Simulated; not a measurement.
# What a change does: single-point calculation on GdN

System: GdN (Fm-3m, 4 atoms in the cell).
Method of run A: DFT PBE+U, scalar-relativistic, plane waves, PAW, Ueff = 6 eV on Gd f, spin-polarised.

The structure derives from an entry of the Crystallography Open Database. Text and figures count atoms from 1; the logs count them from 0 in places.

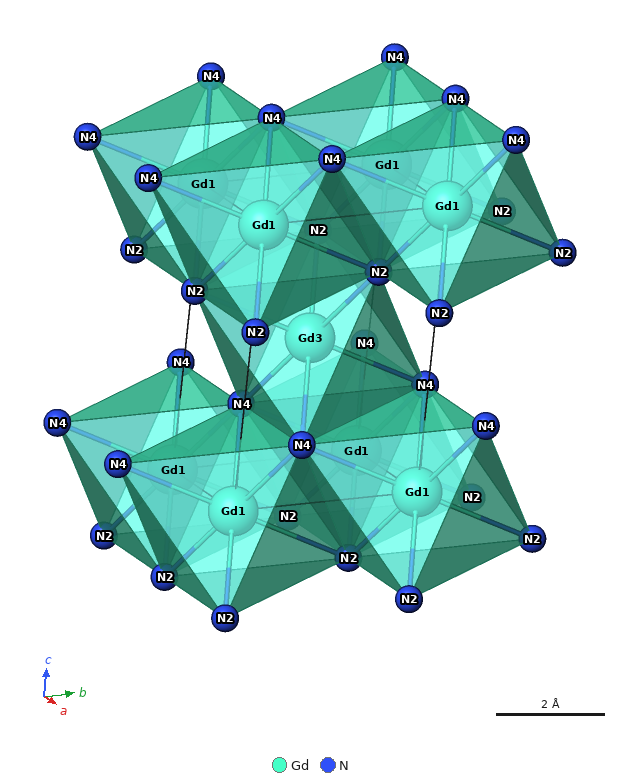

The input geometry (polyhedral view of the reduced cell, seen slightly off an axis; polyhedra are completed across the faces of the cell; atoms are numbered from 1 in the order of the input).

## Input, run A
```yaml
crystal:
  lattice:
    - [-2.5010144932, -2.5010144932, 5.0020289864]
    - [-5.0020289864, -2.5010144932, 2.5010144932]
    - [-2.5010144932, -5.0020289864, 2.5010144932]
  atoms:
    - { symbol: Gd, position: [0.0, 0.0, 0.0], spin: 7.0 }
    - { symbol: "N", position: [1.25, -0.75, -0.75] }
    - { symbol: Gd, position: [0.5, 0.5, 0.5], spin: 7.0 }
    - { symbol: "N", position: [1.75, -0.25, -0.25] }
basis:
  ecutwfc: 420
  ecutrho_ratio: 4
kpoints:
  mp_grid: { grid: [5, 5, 5] }
hamiltonian:
  xc: pbe
  hubbard: { sites: [{ species: Gd, l: f, u_eff: 6.0 }] }
scf:
  occupations: { method: gaussian, width: 0.05 }
output:
  forces: true
  stress: true
  eigenvalues: true
  populations: true
  hubbard: { sites: [{ species: Gd, l: f }] }
magnetization:
  spin_polarized: true
```

Launched with:
```bash
dft run input.yaml --threads 2 --pin off --max-ram 5120MiB --backend cpu --events-out ev --progress --plain --runs-dir out
```

Hardware: 2 threads of Intel Xeon @ 2.70GHz, 189 GiB of memory available, shared host.

## Output, shortened to warnings, some set-up lines, iterations and results (run A)
```
Basis set: ecut = 420 eV, 1219 PW (Γ), FFT grids on a1−a3, a2−a3, a3, exchange–correlation on 48×48×90 points (8 copies of the dense FFT grid, shifted against one another)
Symmetry: 24 space group operations
k-points: 19 of 125
Initial density: superposition of atomic densities (chi_scale 0.1, normalization cell, long waves kept (reshape's long-wave potential 0.00 eV rms))
[...]
SCF iter   1: F=—  HF=-19436.484048 eV  |F-HF|=—  |Δ(HF+E_count)|=         —  Δρ=5.62e-2 (↑3.00e-2 ↓5.62e-2)  dr2=1.74e0  dr2_m=7.53e-1  M=14.000 μB ∫|m|=14.249 μB  β_m=0.30  …
SCF iter   2: F=—  HF=-19437.157109 eV  |F-HF|=—  |Δ(HF+E_count)|=   6.73e-1  Δρ=4.14e-2 (↑2.38e-2 ↓4.14e-2)  dr2=5.94e-1  dr2_m=4.39e-1  M=14.000 μB ∫|m|=14.349 μB  β_m=0.65 …
SCF iter   3: F=—  HF=-19438.276580 eV  |F-HF|=—  |Δ(HF+E_count)|=    1.12e0  Δρ=1.36e-2 (↑9.56e-3 ↓1.36e-2)  dr2=4.37e-1  dr2_m=5.04e-3  M=14.000 μB ∫|m|=14.483 μB  β_m=0.58 …
SCF iter   4: F=—  HF=-19438.229125 eV  |F-HF|=—  |Δ(HF+E_count)|=   4.75e-2  Δρ=2.07e-3 (↑2.07e-3 ↓1.16e-3)  dr2=2.98e-3  dr2_m=6.81e-4  M=14.000 μB ∫|m|=14.553 μB  β_m=0.79 …
SCF iter   5: F=—  HF=-19438.231214 eV  |F-HF|=—  |Δ(HF+E_count)|=         —  Δρ=7.52e-4 (↑4.13e-4 ↓7.52e-4)  dr2=5.15e-4  dr2_m=1.15e-4  M=14.000 μB ∫|m|=14.571 μB  β_m=0.79 …
SCF iter   6: F=—  HF=-19438.231540 eV  |F-HF|=—  |Δ(HF+E_count)|=   3.26e-4  Δρ=7.16e-4 (↑7.16e-4 ↓2.12e-4)  dr2=4.02e-4  dr2_m=6.05e-5  M=14.000 μB ∫|m|=14.585 μB  β_m=0.73 …
SCF iter   7: F=—  HF=-19438.231520 eV  |F-HF|=—  |Δ(HF+E_count)|=   1.97e-5  Δρ=3.40e-4 (↑9.83e-5 ↓3.40e-4)  dr2=1.19e-4  dr2_m=1.60e-5  M=14.000 μB ∫|m|=14.585 μB  β_m=0.75 …
SCF iter   8: F=—  HF=-19438.231547 eV  |F-HF|=—  |Δ(HF+E_count)|=   2.68e-5  Δρ=1.39e-4 (↑1.39e-4 ↓1.12e-4)  dr2=8.32e-6  dr2_m=6.39e-6  M=14.000 μB ∫|m|=14.591 μB  β_m=0.64 …
SCF iter   9: F=—  HF=-19438.231553 eV  |F-HF|=—  |Δ(HF+E_count)|=   6.15e-6  Δρ=5.61e-5 (↑4.96e-5 ↓5.61e-5)  dr2=5.26e-7  dr2_m=1.45e-6  M=14.000 μB ∫|m|=14.594 μB  β_m=0.82 …
SCF iter  10: F=—  HF=-19438.231556 eV  |F-HF|=—  |Δ(HF+E_count)|=   2.55e-6  Δρ=1.94e-5 (↑1.94e-5 ↓1.05e-5)  dr2=9.64e-8  dr2_m=1.21e-7  M=14.000 μB ∫|m|=14.597 μB  β_m=0.91 …
SCF iter  11: F=-19438.231556 eV  HF=-19438.231556 eV  |F-HF|=5.82e-11  |Δ(HF+E_count)|=   1.42e-7  Δρ=4.31e-6 (↑4.31e-6 ↓2.12e-6)  dr2=8.06e-9  dr2_m=5.28e-9  M=14.000 μB …
SCF 1 converged in 11 iterations: F = -19438.231556 eV  dr2 = 8.06e-9
SCF converged after 11 iterations
Magnetization: 14.0000 μB (30.0000 up, 16.0000 down)
Absolute magnetization: 14.5976 μB (∫|ρ↑−ρ↓|, with the PAW one-centre terms)
Spin contamination: 0.0733 ħ² per cell (⟨S²⟩ above its minimum at these occupations)
Per-site moments (μB) at R_I (Å): [(6.9371034323085325, 1.031668478445), (-0.147867852401997, 1.031668478445), (6.937103432308533, 1.0316684784449999), (-0.1478678524019974, 1.0316684784449999)]
Free energy (F): -19438.231556 eV
Harris-Foulkes:  -19438.231556 eV  (|F-HF|=5.82e-11)
Internal energy: -19438.230499 eV  (E = F + TS)
E sigma→0 (E₀):  -19438.231027 eV
Entropy (-TS):   -0.001057 eV (-0.264 meV/atom)
Fermi energy:    14.116049 eV
--- Per-component energies (eV) ---
  E_band       = 86.518542
  E_kinetic    = 1072.148332
  E_local      = -3818.527973  (includes V_loc(G=0)·N_el)
  E_nonlocal   = 658.606147
  E_hartree    = 1560.193791
  E_xc         = -592.509451
  E_vxc        = -666.059199  (∫ρ·V_xc dr)
  E_hubbard    = 0.273625  (on-site DFT+U / exact-exchange correction)
  E_vhub       = -41.627292  (the Hubbard potential's part of the band-sum identity)
  E_paw        = -13147.386811  (= ΣΔE_a)
  E_vpaw       = -238.411494  (= ΣTr[D̂ρ^β])
  E_aug_tail   = 0.000185  (compensation charges beyond the density's cutoff)
  E_ewald      = -5171.028343
  E_smearing   = -0.001057  (= −TS)
  E_closure    = -0.000000  (closes the sum)
  Σ components = -19438.231556   (vs F -19438.231556, Δ=0.00e0)
--- Forces (eV/Å), atoms counted from 1 ---
  atom   1  Gd    -0.00000000    -0.00000000    -0.00000000
  atom   2  N      0.00000000     0.00000000     0.00000000
  atom   3  Gd    -0.00000000    -0.00000000    -0.00000000
  atom   4  N     -0.00000000    -0.00000000     0.00000000
  max |Σ_I F_I| component: 1.72e-26 eV/Å
--- Stress (GPa, compression-positive) ---
        0.063580      -0.066052       0.066052
       -0.066052       0.063580       0.066052
        0.066052       0.066052       0.063580
  P = ⅓ Tr σ = 0.0636 GPa (0.636 kbar)
Occupation matrices written to [file]
--- Löwdin populations: 4 sites ---
  site symbol       q [e]    m [muB]
     0     Gd     17.2773     7.1661
     1      N      5.6854    -0.1679
     2     Gd     17.2773     7.1661
     3      N      5.6854    -0.1679
  spilling = 0.001622 (of n_electrons = 46.000000)
--- Occupation matrices: 2 shells (run DFT+U table (all-electron-ortho-atomic); ε = 4.75e-5) ---
  Gd0 f_4F: site group Oh (m-3m); on the run's cell D3d (-3m)
  Gd0 f_4F up     Tr n = 6.9916  λ = 0.998 0.998 0.998 0.999 0.999 0.999 0.999  [3× z3 0.33 (T1u 1.00) T1u(1.00)/Eu(0.67) | 3× z(x2-y2) 0.33 (T2u 1.00) T2u(1.00)/Eu(0.67) | xyz 1.00 (A2u 1.00) A2u(1.00)/A2u(1.00)]
[...]
```

Run B used a changed input.

## The two runs side by side

| quantity | run A | run B |
| --- | --- | --- |
| outcome | converged | converged |
| free energy per atom (eV) | −4859.5579 | −4859.5521 |
| gap on the mesh (eV) | 0.00 | 0.20 |
| net moment of the cell (μB) | 14.00 | 0.00 |
| absolute moment of the cell (μB) | 14.60 | 14.24 |
| pressure (GPa) | 0.06 | 0.46 |
| largest force (eV/Å) | 0.000 | 0.000 |
| SCF iterations | 11 | 10 |
| irreducible k-points | 19 | 19 |
| plane waves at Γ | 1219 | 1219 |
| wall time (shared host) | 8.3 s | 8.9 s |

Which change of the input explains these differences?

The change (lines with − go, lines with + come):
```diff
-    - { symbol: Gd, position: [0.5, 0.5, 0.5], spin: 7.0 }
+    - { symbol: Gd, position: [0.5, 0.5, 0.5], spin: -7.0 }
```

With the same functional and potentials, run B lies 5.8 meV per atom higher. A gap of 0.20 eV opens on the mesh, where run A has none. The net moment of the cell goes from 14.00 to 0.00 μB. The pressure goes from 0.06 to 0.46 GPa. The SCF takes 10 iterations against 11.

## Output, shortened to warnings, some set-up lines, iterations and results (run B)
```
Basis set: ecut = 420 eV, 1219 PW (Γ), FFT grids on a1−a3, a2−a3, a3, exchange–correlation on 48×48×90 points (8 copies of the dense FFT grid, shifted against one another)
Symmetry: 12 space group operations
k-points: 19 of 125
Initial density: superposition of atomic densities (chi_scale 0.1, normalization cell, long waves kept (reshape's long-wave potential 0.00 eV rms))
[...]
SCF iter   1: F=—  HF=-19436.472234 eV  |F-HF|=—  |Δ(HF+E_count)|=         —  Δρ=4.53e-2 (↑4.52e-2 ↓4.53e-2)  dr2=1.78e0  dr2_m=7.56e-1  M=0.000 μB ∫|m|=14.121 μB  β_m=0.30  …
SCF iter   2: F=—  HF=-19437.161005 eV  |F-HF|=—  |Δ(HF+E_count)|=   6.89e-1  Δρ=3.36e-2 (↑3.36e-2 ↓3.36e-2)  dr2=6.15e-1  dr2_m=4.34e-1  M=0.000 μB ∫|m|=14.167 μB  β_m=0.65  …
SCF iter   3: F=—  HF=-19438.247552 eV  |F-HF|=—  |Δ(HF+E_count)|=    1.09e0  Δρ=1.12e-2 (↑1.12e-2 ↓1.12e-2)  dr2=4.02e-1  dr2_m=4.06e-3  M=0.000 μB ∫|m|=14.215 μB  β_m=0.58  …
SCF iter   4: F=—  HF=-19438.206600 eV  |F-HF|=—  |Δ(HF+E_count)|=   4.10e-2  Δρ=1.52e-3 (↑1.52e-3 ↓1.52e-3)  dr2=3.18e-3  dr2_m=2.98e-4  M=0.000 μB ∫|m|=14.238 μB  β_m=0.79  …
SCF iter   5: F=—  HF=-19438.208151 eV  |F-HF|=—  |Δ(HF+E_count)|=   1.55e-3  Δρ=4.55e-4 (↑4.55e-4 ↓4.54e-4)  dr2=6.54e-4  dr2_m=7.54e-6  M=-0.000 μB ∫|m|=14.239 μB  β_m=0.90 …
SCF iter   6: F=—  HF=-19438.208303 eV  |F-HF|=—  |Δ(HF+E_count)|=   1.52e-4  Δρ=1.94e-4 (↑1.94e-4 ↓1.94e-4)  dr2=7.59e-5  dr2_m=3.01e-6  M=-0.000 μB ∫|m|=14.240 μB  β_m=0.88 …
SCF iter   7: F=—  HF=-19438.208299 eV  |F-HF|=—  |Δ(HF+E_count)|=   4.08e-6  Δρ=8.46e-5 (↑8.46e-5 ↓8.46e-5)  dr2=8.35e-6  dr2_m=1.75e-6  M=0.000 μB ∫|m|=14.240 μB  β_m=0.79  …
SCF iter   8: F=—  HF=-19438.208296 eV  |F-HF|=—  |Δ(HF+E_count)|=   3.34e-6  Δρ=3.03e-5 (↑3.03e-5 ↓3.03e-5)  dr2=1.04e-6  dr2_m=1.98e-7  M=-0.000 μB ∫|m|=14.240 μB  β_m=0.90 …
SCF iter   9: F=—  HF=-19438.208296 eV  |F-HF|=—  |Δ(HF+E_count)|=   3.72e-7  Δρ=9.90e-6 (↑9.84e-6 ↓9.90e-6)  dr2=1.22e-7  dr2_m=2.00e-8  M=0.000 μB ∫|m|=14.240 μB  β_m=0.95  …
SCF iter  10: F=-19438.208296 eV  HF=-19438.208296 eV  |F-HF|=5.71e-10  |Δ(HF+E_count)|=   4.63e-8  Δρ=1.50e-6 (↑1.50e-6 ↓1.40e-6)  dr2=2.33e-9  dr2_m=4.96e-10  M=-0.000 μB …
SCF 1 converged in 10 iterations: F = -19438.208296 eV  dr2 = 2.33e-9
SCF converged after 10 iterations
Magnetization: -0.0000 μB (23.0000 up, 23.0000 down)
Absolute magnetization: 14.2395 μB (∫|ρ↑−ρ↓|, with the PAW one-centre terms)
Spin contamination: 7.0216 ħ² per cell (⟨S²⟩ above its minimum at these occupations)
Per-site moments (μB) at R_I (Å): [(6.924702051980619, 1.031668478445), (2.5991596558308015e-8, 1.031668478445), (-6.924702282520073, 1.0316684784449999), (2.5991595130447195e-8, 1.0316684784449999)]
Free energy (F): -19438.208296 eV
Harris-Foulkes:  -19438.208296 eV  (|F-HF|=5.71e-10)
Internal energy: -19438.208265 eV  (E = F + TS)
E sigma→0 (E₀):  -19438.208281 eV
Entropy (-TS):   -0.000031 eV (-0.008 meV/atom)
Fermi energy:    14.303576 eV
--- Per-component energies (eV) ---
  E_band       = 86.892447
  E_kinetic    = 1072.018430
  E_local      = -3818.952078  (includes V_loc(G=0)·N_el)
  E_nonlocal   = 658.921864
  E_hartree    = 1560.546492
  E_xc         = -592.441144
  E_vxc        = -665.967544  (∫ρ·V_xc dr)
  E_hubbard    = 0.268514  (on-site DFT+U / exact-exchange correction)
  E_vhub       = -41.644295  (the Hubbard potential's part of the band-sum identity)
  E_paw        = -13147.542185  (= ΣΔE_a)
  E_vpaw       = -238.577089  (= ΣTr[D̂ρ^β])
  E_aug_tail   = 0.000185  (compensation charges beyond the density's cutoff)
  E_ewald      = -5171.028343
  E_smearing   = -0.000031  (= −TS)
  E_closure    = 0.000000  (closes the sum)
  Σ components = -19438.208296   (vs F -19438.208296, Δ=0.00e0)
--- Forces (eV/Å), atoms counted from 1 ---
  atom   1  Gd     0.00000000     0.00000000    -0.00000000
  atom   2  N      0.00000073     0.00000073    -0.00000073
  atom   3  Gd    -0.00000000     0.00000000     0.00000000
  atom   4  N     -0.00000073    -0.00000073     0.00000073
  max |Σ_I F_I| component: 0.00e0 eV/Å
--- Stress (GPa, compression-positive) ---
        0.457780       0.006557      -0.006557
        0.006557       0.457780      -0.006557
       -0.006557      -0.006557       0.457780
  P = ⅓ Tr σ = 0.4578 GPa (4.578 kbar)
Occupation matrices written to [file]
--- Löwdin populations: 4 sites ---
  site symbol       q [e]    m [muB]
     0     Gd     17.2658     7.0866
     1      N      5.6958     0.0000
     2     Gd     17.2658    -7.0866
     3      N      5.6958     0.0000
  spilling = 0.001668 (of n_electrons = 46.000000)
--- Occupation matrices: 2 shells (run DFT+U table (all-electron-ortho-atomic); ε = 1.30e-4) ---
  Gd0 f_4F: site group Oh (m-3m); on the run's cell D3d (-3m)
  Gd0 f_4F up     Tr n = 6.9926  λ = 0.999 0.999 0.999 0.999 0.999 0.999 0.999  [3× z3 0.33 (T1u 1.00) T1u(1.00)/Eu(0.67) | 4× z(x2-y2) 0.25 (T2u 0.75) T2u(0.75)/Eu(0.50)]
[...]
```

For both runs: DFT+U on an f shell has many self-consistent states, and spin–orbit coupling is left out here.
